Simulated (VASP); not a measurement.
# A series of single points on MoS$_{2}$

System: MoS$_{2}$ (R-3m, 3 atoms in the cell).
Method: Kohn-Sham DFT of a periodic cell, PBE, VASP PAW PBE potentials, recommended, no spin polarisation (VASP 6.6.1).

The 7 runs differ only in the geometry, by an even scaling of the cell at fixed fractional positions. The structure derives from an entry of the Crystallography Open Database.

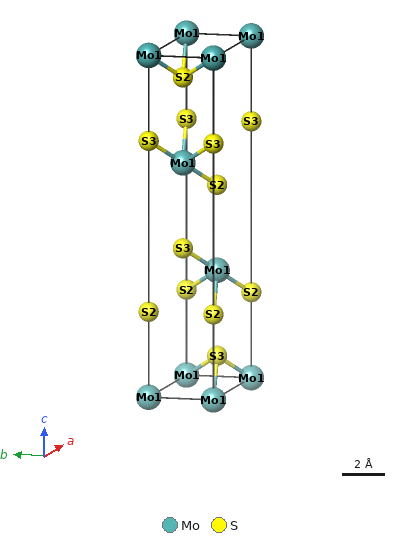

Figure 1. The structure of run 4 (ball-and-stick view of the cell 3 times as large as that of the calculation, set on its symmetry axes, seen at an oblique angle; atoms are numbered from 1 in the order of the input).

**INCAR of run 4**
```
SYSTEM = MoS2
  PREC = Accurate
  ENCUT = 520
  EDIFF = 1E-7
  ISMEAR = -1
  SIGMA = 0.05
  LREAL = .False.
  LASPH = .True.
  NELM = 60
  ALGO = Normal
  ISIF = 2
  LWAVE = .False.
  LCHARG = .False.
  GGA = PE
  NBANDS = 20
```

**KPOINTS of run 4**
```
regular mesh
0
Gamma
  10 10 10
  0 0 0
```

**POSCAR of run 4**
```
MoS2
1.0
    1.5855000000      0.9153888518      6.1149966667
   -1.5855000000      0.9153888518      6.1149966667
    0.0000000000     -1.8307777036      6.1149966667
Mo S
1 2
Direct
    0.0000000000      0.0000000000      0.0000000000
    0.2500000000      0.2500000000      0.2500000000
    0.7500000000      0.7500000000      0.7500000000
```

Command:
```bash
cat potpaw_PBE.64/Mo_sv/POTCAR potpaw_PBE.64/S/POTCAR > POTCAR
mpirun -np 1 vasp_std > vasp.out
```

Lattice vectors (Å) and fractional positions of run 4:
```
   1.585500    0.915389    6.114997
  -1.585500    0.915389    6.114997
   0.000000   -1.830778    6.114997
Mo  0.000000  0.000000  0.000000
S   0.250000  0.250000  0.250000
S   0.750000  0.750000  0.750000
```

Run 3 has the same physical settings and fractional positions; its lattice vectors (Å) are:
```
   1.574859    0.909245    6.073955
  -1.574859    0.909245    6.073955
   0.000000   -1.818490    6.073955
```

**Results, with one run withheld**

```csv
run,volume per atom (Å³),"free energy per atom, from the lowest run given (meV)",pressure (GPa)
1,16.685,111.29,19.41
2,17.040,72.96,15.13
3,17.395,?,?
4,17.750,22.44,7.79
5,18.105,8.56,4.66
6,18.460,1.30,1.83
7,18.815,0.00,−0.73
```

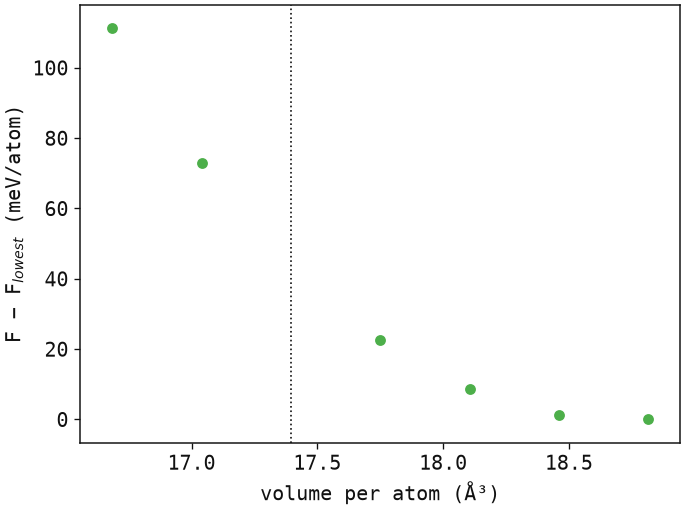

Figure 2. Free energy per atom of the runs given; the dotted line marks run 3.

What should run 3 give?

A cubic polynomial in V^(−2/3) (the Birch–Murnaghan form), fitted to the 6 runs given, misses them by under 0.01 meV per atom. With x = V^(−2/3) − 0.14678 Å⁻², it reads F = 20.862 + 8569.5 x + 8.7672e+05 x² + 1.0581e+06 x³ (meV per atom). At run 3 it gives 43.64 meV per atom, and the run itself gives 43.64. The slope of the fit gives a pressure −dF/dV of 11.34 GPa there, and the run prints 11.27 GPa. The two needn't agree exactly: the fit is approximate, and the printed stress carries an error of its own. The fit has its minimum at 18.718 Å³ per atom, where V d²F/dV² gives 132 GPa. Cell shape and fractional positions are held, so this is the stiffness under even scaling; the relaxed bulk modulus wasn't computed and can be far lower in a crystal of layers, chains or molecules like this one.

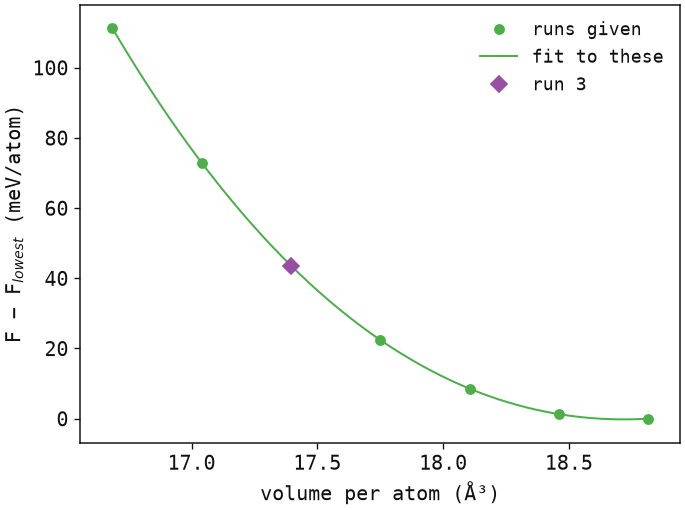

Figure 3. The fit and the withheld run.

**OSZICAR and lines of OUTCAR (run 3)**
```
N       E                     dE             d eps       ncg     rms          rms(c)
DAV:   1     0.181513671875E+03    0.18151E+03   -0.13511E+04  4656   0.123E+03
DAV:   2    -0.151849504664E+02   -0.19670E+03   -0.19181E+03  5704   0.317E+02
DAV:   3    -0.222908129117E+02   -0.71059E+01   -0.70225E+01  5764   0.559E+01
DAV:   4    -0.223728240874E+02   -0.82011E-01   -0.81942E-01  5704   0.632E+00
DAV:   5    -0.223740151839E+02   -0.11911E-02   -0.11910E-02  5744   0.744E-01    0.263E+01
DAV:   6    -0.213153190948E+02    0.10587E+01   -0.12814E+01  4884   0.201E+01    0.100E+01
DAV:   7    -0.210412107598E+02    0.27411E+00   -0.53878E+00  4844   0.124E+01    0.681E+00
DAV:   8    -0.208879724633E+02    0.15324E+00   -0.82730E-01  5144   0.508E+00    0.196E+00
DAV:   9    -0.208904940471E+02   -0.25216E-02   -0.30095E-02  5440   0.107E+00    0.730E-01
DAV:  10    -0.208888808190E+02    0.16132E-02   -0.14311E-02  5144   0.736E-01    0.118E-01
DAV:  11    -0.208888226315E+02    0.58187E-04   -0.86899E-04  5372   0.202E-01    0.593E-02
DAV:  12    -0.208888049539E+02    0.17678E-04   -0.69004E-05  5272   0.519E-02    0.214E-02
DAV:  13    -0.208888168409E+02   -0.11887E-04   -0.19173E-05  5036   0.250E-02    0.113E-02
DAV:  14    -0.208888167369E+02    0.10397E-06   -0.26290E-06  5724   0.956E-03    0.296E-03
DAV:  15    -0.208888168026E+02   -0.65692E-07   -0.27365E-07  5240   0.312E-03
   1 F= -.20888817E+02 E0= -.20885900E+02  d E =-.583420E-02
[... from OUTCAR:]
  free energy    TOTEN  =       -20.88881680 eV
  energy without entropy =      -20.88298260  energy(sigma->0) =      -20.88589970
 E-fermi :   8.0901     XC(G=0): -10.9262     alpha+bet :-13.8312
  free  energy   TOTEN  =       -20.8888168026 eV
  energy  without entropy=      -20.8829826008  energy(sigma->0) =      -20.88589970
```

Wall-clock times with 3 atoms in the input: PBE single point, 4.9 min; PBE equation of state (6 runs), 5 to 6.5 min each. They ran on one MPI rank of Intel Xeon Platinum 8559C (Emerald Rapids). The times give a sense of scale, and aren't a controlled comparison. The hosts were shared with other jobs, which can slow a run.
